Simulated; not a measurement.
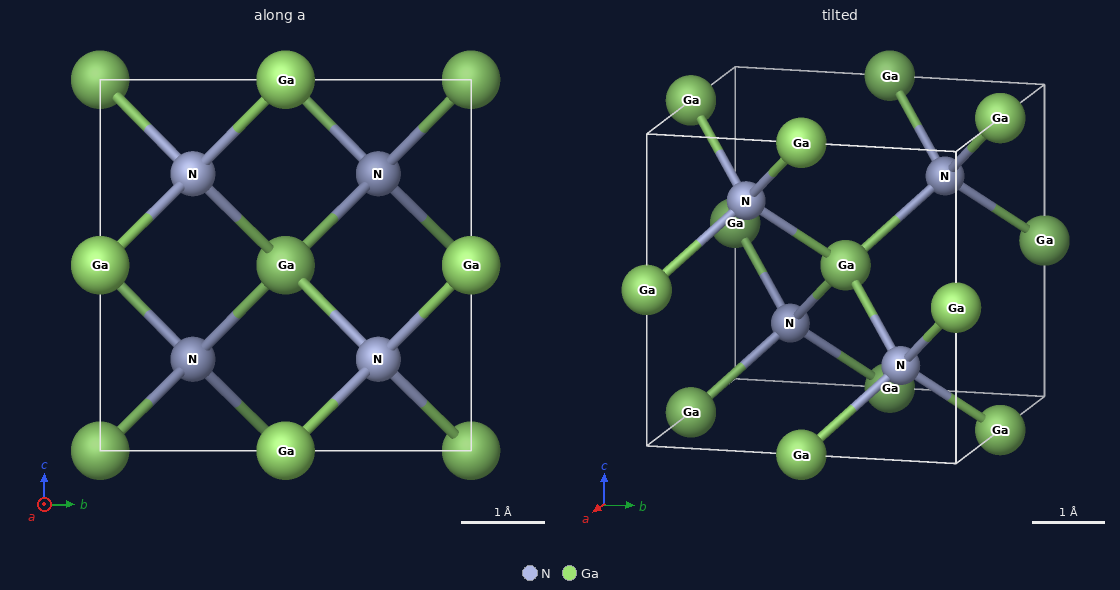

Ball-and-stick drawing of the structure, looking along the a axis and slightly off an axis. The wireframe shows the drawn cell (a repeat of the simulation cell).

GaN, a = 4.50 Å, b = 4.50 Å, c = 4.50 Å, α = 90.00°, β = 90.00°, γ = 91.38°.

Level of theory and settings: G0W0 on PBE, plane waves, PAW, E_cut = 420 eV, k-points about 0.41 Å⁻¹ apart, no spin polarisation.

Question: Is the electronic structure metallic or gapped?

Answer: A semiconductor with a GW gap of 2.77 eV on the k-mesh; by the Kohn–Sham levels that the GW step starts from, with a gap of 1.66 eV, direct.

The structure comes from a structure listed in the Materials Project. Earlier steps of the study may have refined or changed the cell and positions. An electronic-structure calculation with the program was run on it.

Run time: the run behind this (2 atoms in its input) needed 55 s on 4 threads of Arm Neoverse V2, with a peak memory of 0.43 GiB. The host was shared with other jobs. The program was a development build.
